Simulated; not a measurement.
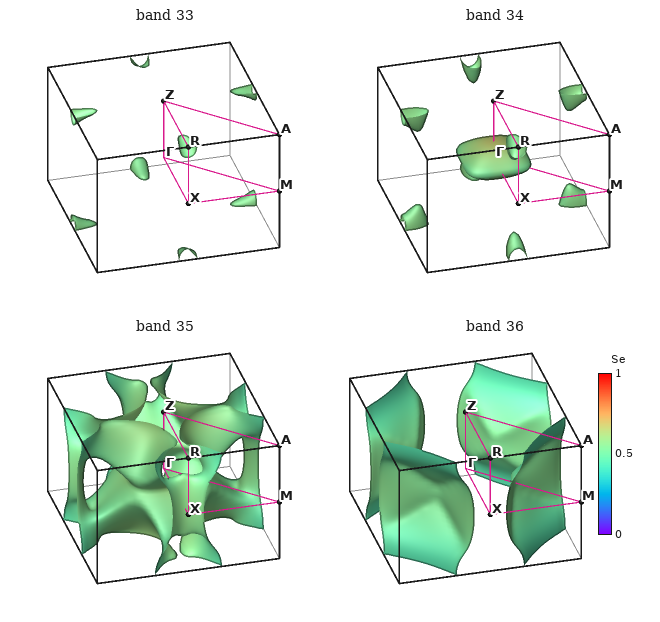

Fermi surface of CuSe (P4/nmm), coloured by the weight of the states on Se (Voronoi cells).

All numbers here come from DFT LDA, scalar-relativistic, plane waves, PAW; levels and slopes on a dense k mesh at the converged density. No spin polarisation. k mesh for the levels: 26×26×18. Cell and positions as given, without relaxation (residual pressure −5 GPa). The cell comes from a database of computed structures, not from a measurement.

**On which elements do the states at the Fermi level lie?**

Band 33: Se (55 %) and Cu (45 %). Band 34: Se (57 %) and Cu (43 %). Band 35: Se (55 %) and Cu (45 %). Band 36: Se (51 %) and Cu (49 %).

Spin-orbit coupling is left out; with Se it can split, shift or remove sheets.

The run behind this (4 atoms in its input) needed 57 s of wall time on one thread of AMD EPYC 9R45 (Zen 5), with a peak memory of 1.6 GiB. The host was shared, and the program was a development build.
